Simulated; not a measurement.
## Run report: Hf5BiSi6O24, geometry relaxation (part 1 of 4)

System: Hf5BiSi6O24 (defect cell, 36 atoms in the cell).
Method: DFT PBE, scalar-relativistic, plane waves, PAW, spin-polarised.

The structure derives from a Materials Project entry. It belongs to a series of runs on one base structure; here: Bi_Hf, charge +0, atoms relaxed at the host's cell.

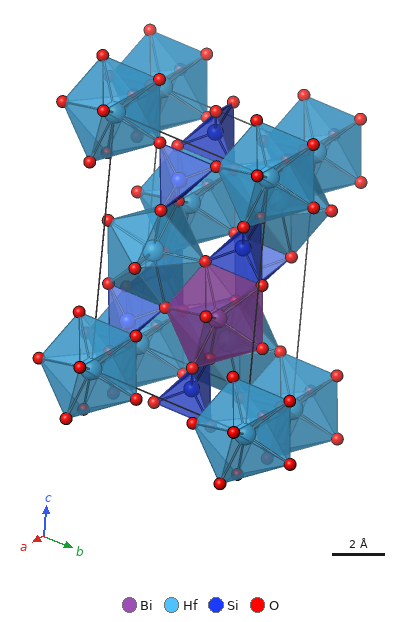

The input geometry (polyhedral view of the cell of the calculation, seen slightly off an axis; polyhedra are completed across the faces of the cell).

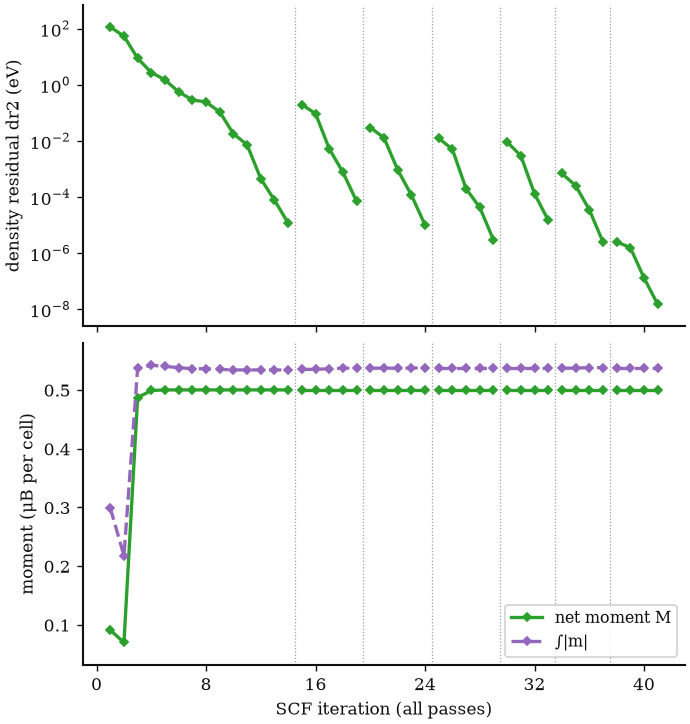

Convergence of the self-consistent field: density residual dr2 and magnetic moment against the SCF iteration. The dotted lines part the SCF passes of the relaxation: geometry steps, rejected trials and re-solves on a re-selected basis. The 7 passes take 4 to 14 iterations each, 41 in all. The net moment goes from 0.1 to 0.5 μB per cell.

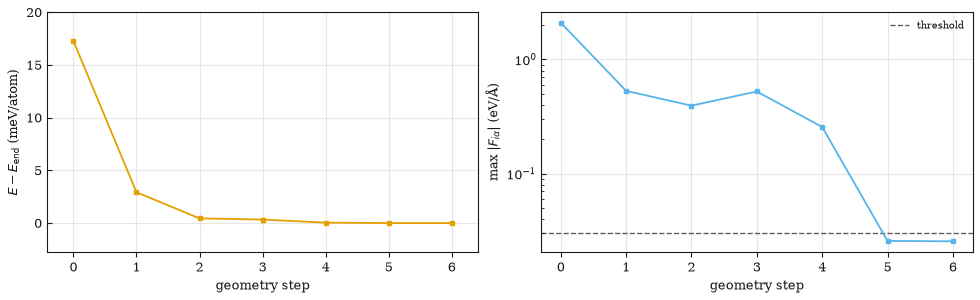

Progress of the relaxation, step by step (the first geometry is step 0 here and step 1 in the log).

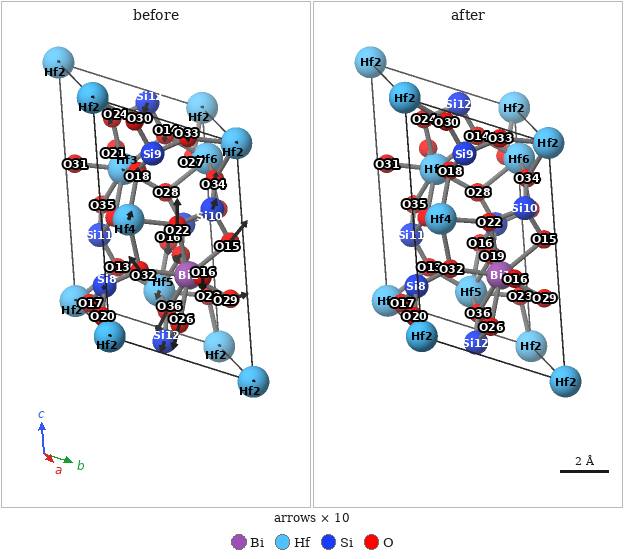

Before (left) and after (right) the relaxation, at one scale (ball-and-stick view of the cell of the calculation, seen slightly off an axis). The black arrows give the displacements, magnified 10 times. After 6 geometry steps the energy has fallen by 17.3 meV per atom. The largest force component goes from 2.1 to 0.026 eV/Å. The largest moves, 0.12 Å, are those of O15, O22, O26 and O36. By element the largest moves are O 0.12 Å, Si 0.05 Å, Hf 0.04 Å. Bi stays in place. The cell doesn't change. Among the contacts that change: Bi1–O15 2.276 → 2.391 Å, Bi1–O16 2.139 → 2.199 Å, Hf4–O29 2.276 → 2.238 Å, Hf4–O15 2.139 → 2.113 Å. Among the angles that change: O16–Si7–O19 96.7° → 90.1°, O26–Si12–O36 96.7° → 101.7°, Bi1–O29–Si8 149.5° → 144.7°. (Atoms are counted from 1 in the order of the input.)

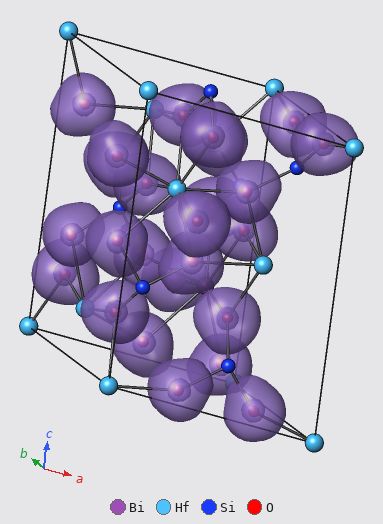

Isosurface of the ELF at 0.65 (purple), seen slightly off an axis. Only the valence region is drawn (cores and ρ < 0.01 e/Å³ removed). Sticks mark near contacts. The outline is the calculation cell. Along the contacts the grid gives the following. Hf–O (2.11 Å): the ELF peaks at about 0.85 in the valence shell of O, 0.6 Å from its nucleus, and drops to about 0.15 between the two atoms (no shared pair; the contact is polar). The plotted fields are those of the smooth pseudo-waves, so they aren't physical inside the PAW spheres.

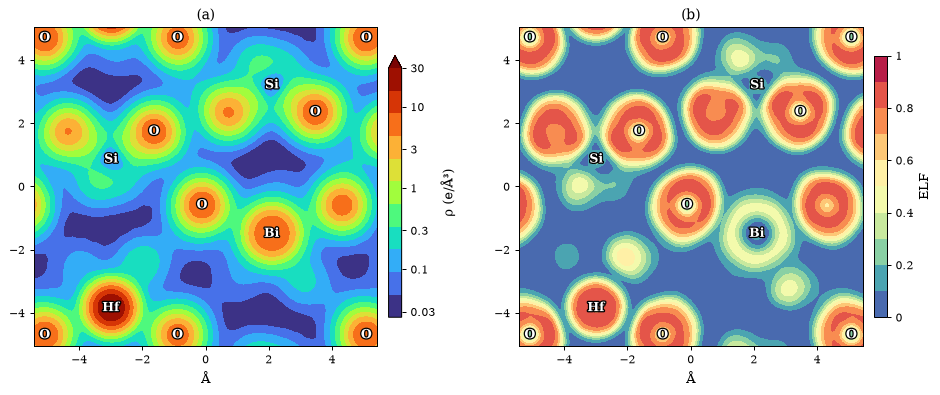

(a) valence electron density; (b) ELF on the (110) plane of the calculation cell. Atoms in the plane: Bi, Hf, Si and O. Si–O (1.64 Å): ρ is about 1.2 e/Å³ halfway; the ELF peaks at about 0.85 between the atoms (a polar covalent bond). Bi–O (2.39 Å): ρ at the midpoint is about 0.41 e/Å³; the ELF peaks at about 0.85 in the valence shell of O, 0.6 Å from its nucleus, and drops to about 0.20 between the two atoms (no shared pair; the contact is polar). Away from the nuclei the density in this plane falls to 0.03 e/Å³ at its lowest. The strong features right at Bi and Hf lie inside the PAW spheres (semicore, d or f shells) and say nothing about bonding.

These pictures come from the run below.

## The input
```yaml
crystal:
  lattice:
    - [-6.6449050321, 0.0, 0.0]
    - [0.0, -6.6449050321, 0.0]
    - [3.3224525161, 3.3224525161, 9.0224221621]
  atoms:
    - { symbol: Bi, position: [0.6666666667, 0.6666666667, 0.3333333333], spin: 0.111 }
    - { symbol: Hf, position: [1.0, 0.0, 0.0] }
    - { symbol: Hf, position: [0.3333333333, 0.3333333333, 0.6666666667] }
    - { symbol: Hf, position: [0.75, 0.25, 0.5] }
    - { symbol: Hf, position: [0.0833333333, 0.5833333333, 0.1666666667] }
    - { symbol: Hf, position: [0.4166666667, 0.9166666667, 0.8333333333] }
    - { symbol: Si, position: [0.25, 0.75, 0.5] }
    - { symbol: Si, position: [0.5833333333, 0.0833333333, 0.1666666667] }
    - { symbol: Si, position: [0.9166666667, 0.4166666667, 0.8333333333] }
    - { symbol: Si, position: [0.8333333333, 0.8333333333, 0.6666666667] }
    - { symbol: Si, position: [0.1666666667, 0.1666666667, 0.3333333333] }
    - { symbol: Si, position: [0.5, 0.5, 0.0] }
    - { symbol: O, position: [0.1063129741, 0.2905220522, 0.2126259483] }
    - { symbol: O, position: [0.4396463075, 0.6238553855, 0.8792926149] }
    - { symbol: O, position: [0.7729796408, 0.9571887188, 0.5459592816], spin: 0.111 }
    - { symbol: O, position: [0.0054372294, 0.6896463075, 0.3792926149], spin: 0.111 }
    - { symbol: O, position: [0.3387705628, 0.0229796408, 0.0459592816] }
    - { symbol: O, position: [0.6721038961, 0.3563129741, 0.7126259483] }
    - { symbol: O, position: [0.3738553855, 0.6896463075, 0.3792926149], spin: 0.111 }
    - { symbol: O, position: [0.7071887188, 0.0229796408, 0.0459592816] }
    - { symbol: O, position: [0.0405220522, 0.3563129741, 0.7126259483] }
    - { symbol: O, position: [0.7729796408, 0.5887705628, 0.5459592816], spin: 0.111 }
    - { symbol: O, position: [0.1063129741, 0.9221038961, 0.2126259483] }
    - { symbol: O, position: [0.4396463075, 0.2554372294, 0.8792926149] }
    - { symbol: O, position: [0.4112294372, 0.2270203592, 0.4540407184] }
    - { symbol: O, position: [0.7445627706, 0.5603536925, 0.1207073851], spin: 0.111 }
    - { symbol: O, position: [0.0778961039, 0.8936870259, 0.7873740517] }
    - { symbol: O, position: [0.3103536925, 0.6261446145, 0.6207073851] }
    - { symbol: O, position: [0.6436870259, 0.9594779478, 0.2873740517], spin: 0.111 }
    - { symbol: O, position: [0.9770203592, 0.2928112812, 0.9540407184] }
    - { symbol: O, position: [0.3103536925, 0.9945627706, 0.6207073851] }
    - { symbol: O, position: [0.6436870259, 0.3278961039, 0.2873740517], spin: 0.111 }
    - { symbol: O, position: [0.9770203592, 0.6612294372, 0.9540407184] }
    - { symbol: O, position: [0.7094779478, 0.8936870259, 0.7873740517] }
    - { symbol: O, position: [0.0428112812, 0.2270203592, 0.4540407184] }
    - { symbol: O, position: [0.3761446145, 0.5603536925, 0.1207073851], spin: 0.111 }
  host:
    lattice:
      - [-3.3224525161, 3.3224525161, 3.007474054]
      - [3.3224525161, -3.3224525161, 3.007474054]
      - [3.3224525161, 3.3224525161, -3.007474054]
    atoms:
      - { symbol: Hf, position: [0.0, 0.0, 0.0] }
      - { symbol: Hf, position: [0.75, 0.25, 0.5] }
      - { symbol: Si, position: [0.25, 0.75, 0.5] }
      - { symbol: Si, position: [0.5, 0.5, 0.0] }
      - { symbol: O, position: [0.1347298444, 0.3189389224, 0.815790922] }
      - { symbol: O, position: [0.0689389224, 0.7531480004, 0.684209078] }
      - { symbol: O, position: [0.0689389224, 0.3847298444, 0.315790922] }
      - { symbol: O, position: [0.5031480004, 0.3189389224, 0.184209078] }
      - { symbol: O, position: [0.6810610776, 0.4968519996, 0.815790922] }
      - { symbol: O, position: [0.6152701556, 0.9310610776, 0.684209078] }
      - { symbol: O, position: [0.2468519996, 0.9310610776, 0.315790922] }
      - { symbol: O, position: [0.6810610776, 0.8652701556, 0.184209078] }
basis:
  ecutwfc: 420
  xc_grid: 2
kpoints:
  mp_grid: { grid: [2, 2, 2], shift: [0.0, 0.0, 0.0] }
hamiltonian:
  xc: pbe
scf:
  occupations: { method: gaussian, width: 0.02 }
  lower_state_search: "off"
output:
  forces: true
  stress: false
  eigenvalues: true
  populations: true
  charged_corrections:
    defect_position: [0.66666667, 0.66666667, 0.33333333]
    epsilon: [[12.6894, 0.0, 0.0], [0.0, 12.6894, 0.0], [0.0, 0.0, 12.4844]]
  write_density: true
  write_potential: true
  elf: true
  volumetric_format: npy
magnetization:
  spin_polarized: true
relax:
  adjacent_minimum: "off"
  f_tol: 0.03
  max_steps: 40
```

Run as:
```bash
dft run input.yaml --threads 8 --pin off --max-ram 16384MiB --backend cpu --events-out ev --progress --plain --runs-dir out
```

## Log
```
Engine: dft, aarch64-unknown-linux-gnu
Pseudopotentials: kind: paw
Pseudopotential: Bi, paw, valence charge 15, recommended cutoff 420 eV (normal), Bi.paw
Pseudopotential: Hf, paw, valence charge 26, recommended cutoff 420 eV (normal), Hf.paw
Pseudopotential: Si, paw, valence charge 4, recommended cutoff 420 eV (normal), Si.paw
Pseudopotential: O, paw, valence charge 6, recommended cutoff 420 eV (normal), O.paw
Functional definition: PBE
  parameter kappa = 0.804
  parameter beta = 0.06672455060314922
  exchange = pbe_x(kappa = kappa, mu = beta*pi^2/3)
  correlation = pbe_c(beta = beta)
Crystal: 36 atoms, lattice volume = 398.383 Å³
Basis set: ecut = 420 eV, 7671 PW (Γ), exchange–correlation on 90×90×144 points (8 copies of the dense FFT grid, shifted against one another)
Bands: 193, of which v1, the nominal top of the filled ones, is band 157 counted from 1 (156 counted from 0)
Symmetry: 8 space group operations
Space group: I-4m2 (ITA 119), of the structure as read, at distance tolerance 7.4e-5 Å
Magnetic group: BNS 119.315 (UNI 975), of the structure as read, at distance tolerance 7.4e-5 Å
k-points: 4 of 8
Non-local potential: Bi, projectors of the file, l = 0: 2, l = 1: 2, l = 2: 2, l = 3: 2
Non-local potential: Hf, projectors of the file, l = 0: 3, l = 1: 2, l = 2: 2, l = 3: 3
Non-local potential: Si, projectors of the file, l = 0: 2, l = 1: 2, l = 2: 2
Non-local potential: O, projectors of the file, l = 0: 2, l = 1: 2, l = 2: 1
PAW form: soft (Blöchl's): semilocal exchange-correlation on the pseudo side does not see the compensation charge
PAW one-centre angular grid: Bi, 590 points (default); XC on 64 Gauss nodes
PAW one-centre angular grid: Hf, 590 points (default); XC on 64 Gauss nodes
PAW one-centre angular grid: Si, 110 points (default); XC on 64 Gauss nodes
PAW one-centre angular grid: O, 110 points (default); XC on 64 Gauss nodes
Initial density: superposition of atomic densities (chi_scale 0.1, normalization cell, long waves kept (reshape's long-wave potential 0.51 eV rms))
Starting moments: Σ|m| = 0.999 μB on 9 of 36 sites
Initial wavefunctions: pseudopotential atomic-orbital guess
Functional: x = pbe(κ = 0.804, μ = 0.2195149727645171), c = pbe(β = 0.06672455060314922)
```

Cost: the PBE relaxation behind this (36 atoms in its input) needed 59 s (wall time) on 8 threads of Arm Neoverse V1, with a peak memory of 2.5 GiB. The machine was shared, and the program was a development build.
